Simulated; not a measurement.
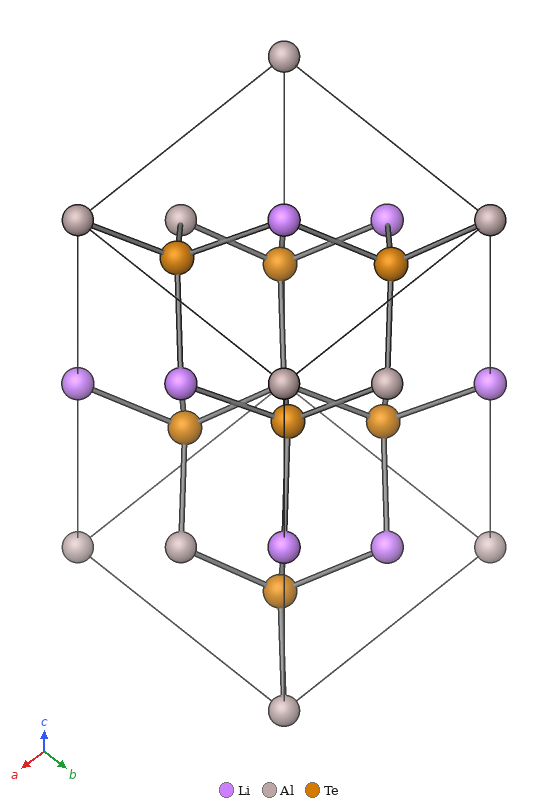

Shown here is a ball-and-stick view of the crystal, taken along [111]. Thin lines show the conventional unit cell, with boundary atoms drawn in all their periodic places.

Cell dimensions are a = 6.352 Å, b = 6.352 Å, c = 11.690 Å, α = 90.00°, β = 90.00°, γ = 90.00°.

Bonds shown: Al–Te up to 3.29 Å, Li–Te up to 3.46 Å (cut-off distances).

The composition is LiAlTe2.

Q: To which lattice type does it belong?

A: Body-centred tetragonal.

Q: Give the coordination environment of Al.

A: Four Te in a tetrahedral arrangement at about 2.6 Å.

Q: How many neighbours does Te have, and of what kind?

A: Two Li and two Al in a tetrahedral arrangement (about 2.8 Å to Li, 2.6 Å to Al).

Q: What extended units do the bonds make?

A: The bonds build a three-dimensional framework.

Source of the structure: a measured structure from the Crystallography Open Database. Earlier steps of the study may have refined or changed the cell and positions. A calculation with the program used it as input.

Time and hardware: a run of the PBEsol single point behind this (8 atoms in its input) took 1.9 s of wall time on 4 threads (processor not recorded). The command was `dft run input.yaml --threads 4 --pin off --max-ram 5120MiB --backend cpu --events-out ev --progress --plain --runs-dir out`. The program was a development build.
